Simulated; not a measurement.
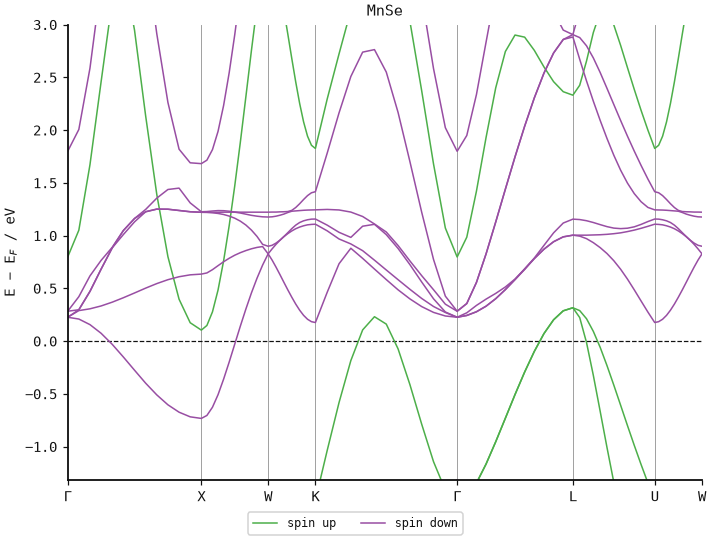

Band structure of rocksalt MnSe, space group Fm-3m, 2 atoms in the primitive cell (cubic a = 5.469 Å). Level of theory: PBEsol, all-electron LAPW, collinear spin, ferromagnetic start, no spin-orbit coupling, 8×8×8 k mesh, Fermi-Dirac smearing of 0.05 eV. Energies are counted from the Fermi level. The path runs straight from each named point to the next.

A metal: 2 spin-up and 1 spin-down bands cross the Fermi level along this path. Bands cross the Fermi level on Γ–X, X–W, K–Γ, Γ–L and L–U, and not on W–K and U–W.

The run ends ferromagnetic, with 4.69 μB a cell. Spin-orbit coupling is left out, which matters for Se. The magnetic state is the one that this start led to; another may lie lower. Semilocal functionals can close the gap of such a compound with an open d shell, so a metal here doesn't prove that the real material is one. The cell is at −6 GPa in this functional. The cell is a database's computed one. Bands are joined in order of energy, so crossings between the computed points show as kinks or gaps.

The PBEsol band structure behind this (2 atoms in its input) took 13 s (wall time) on 2 threads of Arm Neoverse V2, with a peak memory of 0.39 GiB. The command was `dft run input.yaml --threads 2 --pin off --max-ram 6144MiB --backend cpu --events-out ev --progress --plain --runs-dir out`. The host was shared, and the program was a development build.
